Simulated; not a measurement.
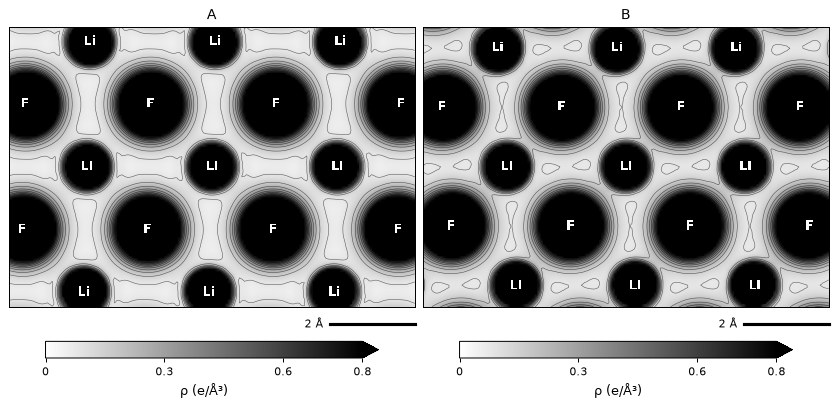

LiF. The valence charge density (pseudo) of two cells that differ in size and shape, on the (101) plane of each (indices in the axes of the calculation cell), at one length scale and on one colour scale: A has 9.0 Å³ an atom and B 8.2.

Space group I4/mmm.

These are results of DFT PBE, scalar-relativistic, plane waves, PAW, not measurements.

What does the compression do to the bonding and the properties?

Answer. From the larger cell to the smaller, the shortest Li–F contact goes from 2.06 to 1.91 Å, and the density at its midpoint from 0.23 to 0.34 e/Å³; the pressure goes from −3.9 to 3.1 GPa; the Kohn–Sham gap goes from 8.2 eV to 9.0 eV.

Run times: of two timed runs behind this (PBE single point; inputs of 2 atoms), the shorter took 1.7 s of wall time and the longer 1.8 s, on one thread of Arm Neoverse V1. The hosts were shared, and the program was a development build.
